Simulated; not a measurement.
TiAl$_{3}$

Input file:

```
crystal:
  lattice:
    - [-1.9077740735, 1.9077740735, 4.276996808]
    - [1.9077740735, -1.9077740735, 4.276996808]
    - [1.9077740735, 1.9077740735, -4.276996808]
  atoms:
    - { symbol: Ti, position: [0.0160951169, 0.0160951169, 0.0321902339] }
    - { symbol: Al, position: [0.5159236093, 0.5159236093, 0.0318472187] }
    - { symbol: Al, position: [0.7277613044, 0.2277613044, 0.4555226088] }
    - { symbol: Al, position: [0.2277613044, 0.7277613044, 0.4555226088] }
basis:
  ecutwfc: 420
kpoints:
  mp_grid: { grid: [18, 18, 18] }
hamiltonian:
  xc: pbesol
scf:
  occupations: { method: gaussian, width: 0.15 }
output:
  forces: true
  stress: true
  eigenvalues: true
  write_density: true
  write_potential: true
  elf: true
  volumetric_format: npy
```

Run with:

```sh
dft run input.yaml --threads 2 --pin off --max-ram 5120MiB --backend cpu --events-out ev --progress --plain --runs-dir out
```

Below, planes, directions and counts refer to the conventional cell (a = 5.40 Å, b = 8.55 Å, c = 5.40 Å, α = 90.00°, β = 90.00°, γ = 90.00°).

Space group Fmm2; a cell that goes back to a database of computed crystals (as listed there, or changed since), not necessarily the ambient phase; not relaxed (largest force 0.8 eV/Å); computed without spin polarisation.

These are results of DFT PBEsol, scalar-relativistic, plane waves, PAW, not measurements.

> Predict the valence pseudo-density and electron localisation function between the atoms.

Ti–Al (2.70 Å): ρ is about 0.24 e/Å³ halfway; the ELF is about 0.40 at the midpoint.
Al–Al (2.70 Å): ρ at the midpoint is about 0.23 e/Å³; the ELF peaks at about 0.70 between the atoms.
Ti–Al (2.77 Å): ρ at the midpoint is about 0.23 e/Å³; the ELF is about 0.40 at the midpoint.
Al–Al (2.77 Å): ρ is about 0.22 e/Å³ halfway; the ELF peaks at about 0.65 between the atoms.

> Metal or insulator at this level of theory?

It is metallic or semimetallic at this level of theory: no gap opens.

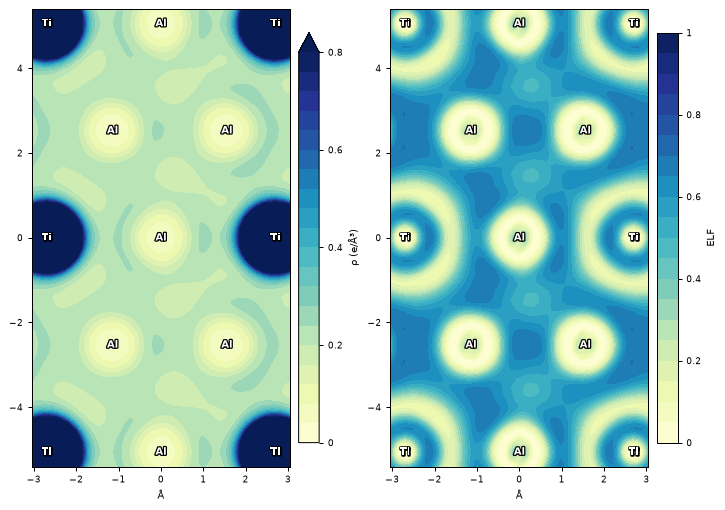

Computed valence pseudo-density and electron localisation function on the (11̄0) plane of the conventional cell, in this order. 

In a PAW calculation such maps are meaningful between the atoms, not at the nuclei.

The PBEsol single point behind this (4 atoms in its input) needed 93 s of wall time on 2 threads of Intel Xeon at 2.5 GHz (Skylake/Cascade Lake), with a peak memory of 1.1 GiB. The host was shared with other jobs. The program was a development build.
